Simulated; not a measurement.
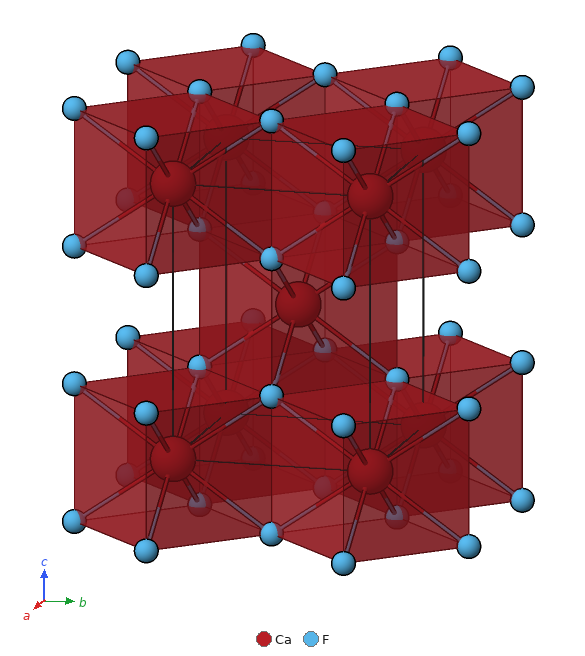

The image is a polyhedral drawing of a crystal, viewed slightly off an axis. The frame is the conventional unit cell; atoms at its boundary are shown with their periodic copies. A few atoms beyond the faces are included.

CaF₂, space group I4/mmm (No. 139), a = 3.85 Å, b = 3.85 Å, c = 5.33 Å, α = 90.00°, β = 90.00°, γ = 90.00°.

Run with an electronic-structure code, DFT r2SCAN, scalar-relativistic, plane waves, PAW and these settings: 500 eV cutoff, k-points about 0.25 Å⁻¹ apart, Gaussian smearing of 0.05 eV, no spin polarisation.

Q: Classify it as metallic or gapped, with the value.

A: An insulator at this level, with a gap of 8.06 eV on the k-mesh (the true edges may lie between mesh points, so the gap can be somewhat smaller).

Q: What is the computed pressure?

A: The computed pressure is 1.9 GPa (compressed: it would expand). The stress isn't hydrostatic: its largest component is 3.6 GPa in size.

Starting structure: a structure as deposited in the Crystallography Open Database. The cell was then strained or its atoms displaced on purpose. It was run through an electronic-structure code as a DFT input.

Timing: the r2SCAN single point behind this (3 atoms in its input) took 5.4 s of wall time on one thread of Arm Neoverse V2, with a peak memory of 0.42 GiB. Command: `dft run input.yaml --threads 1 --pin off --max-ram 2560MiB --backend cpu --events-out ev --progress --plain --runs-dir out`. The host was shared with other jobs. The program was a development build.
